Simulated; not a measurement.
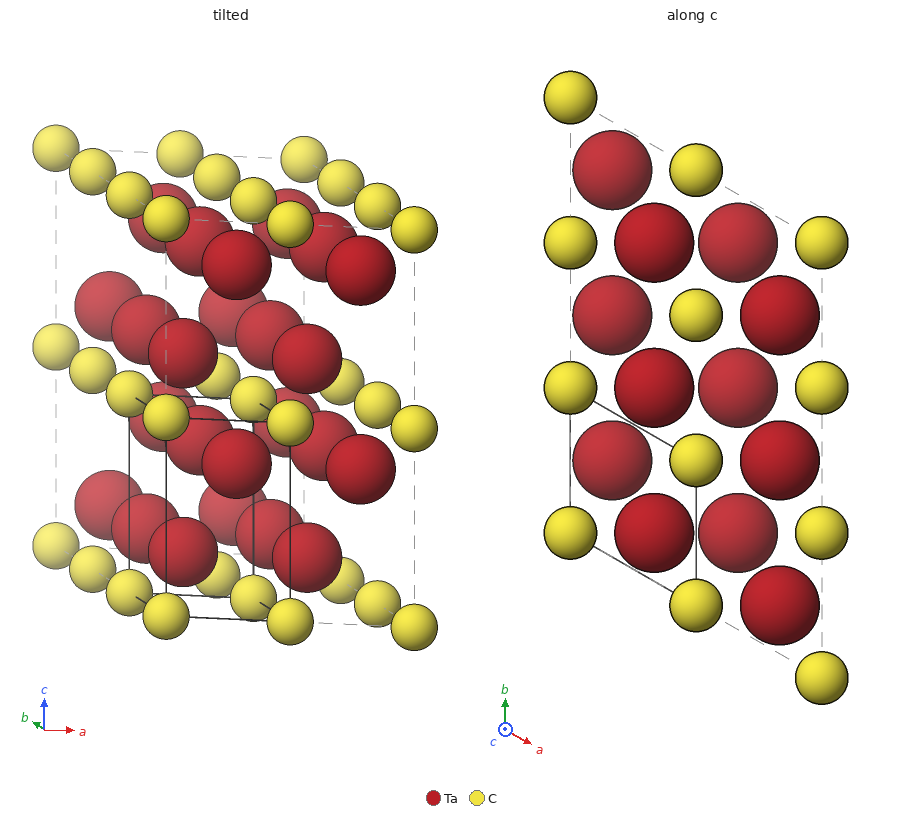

Drawn in the spheres-only manner and seen slightly off an axis and along the c axis. The solid box is one conventional unit cell, and 2×3×2 cells are shown.

What structure is drawn here?

- Formula: Ta2C.
- Symmetry: P-3m1 (No. 164), primitive hexagonal lattice.
- Atoms per cell: 3 (2 Ta, 1 C).

The starting point was a measured structure from the Crystallography Open Database. Earlier steps of the study may have refined or changed the cell and positions. It went into a calculation with the program.

Timing: a run of the r2SCAN phonon calculation behind this took 13 min (wall time) on one thread of Intel Xeon Platinum 8488C (Sapphire Rapids). Shared host; development build.
